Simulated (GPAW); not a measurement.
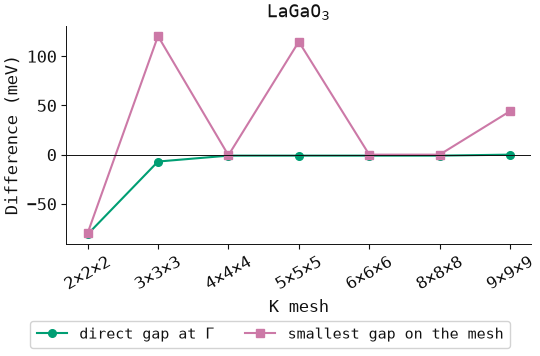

Gaps of cubic perovskite-type LaGaO₃, space group Pm-3m, 5 atoms in the cell (cubic a = 3.913 Å) as the k mesh is raised, all else fixed. The plot shows differences from the last run, and for the smallest gap from the finest mesh that holds both band edges. Method: r2SCAN, GPAW PAW data sets (gpaw-data 1.2.1), no spin polarisation, no spin-orbit coupling, 800 eV cutoff, Fermi-Dirac smearing of 0.05 eV (GPAW 26.7.0).

Question: How well are these gaps converged with the k mesh?

Answer: The direct gap at Γ starts −81 meV from the last run and stays within 10 meV of it from 3×3×3 on. The smallest gap needs the band edges (R and Γ) on the mesh. The meshes that have them give 3.749 eV (2×2×2), 3.829 eV (4×4×4), 3.829 eV (6×6×6) and 3.829 eV (8×8×8), the last being the best value; the others give 3.950 eV (3×3×3), 3.944 eV (5×5×5) and 3.873 eV (9×9×9).

```
k mesh  direct gap at Γ (eV)  smallest gap on the mesh (eV)
 2×2×2                 3.996                          3.749
 3×3×3                 4.070                          3.950
 4×4×4                 4.076                          3.829
 5×5×5                 4.076                          3.944
 6×6×6                 4.076                          3.829
 8×8×8                 4.076                          3.829
 9×9×9                 4.077                          3.873
```

One-centre terms of the f shell are cut off. The PAW data sets were made with another functional. Semilocal functionals put the empty 4f levels of La too low. LDA, GGA and most meta-GGA functionals understate gaps. LaGaO3 is cubic only at high temperature; at room temperature it is distorted.

Run times: 7 timed runs behind this took 30 s to 2 min of wall time each (median 70 s), on one thread of Intel Xeon 6975P-C (Granite Rapids). The hosts were shared with other jobs.
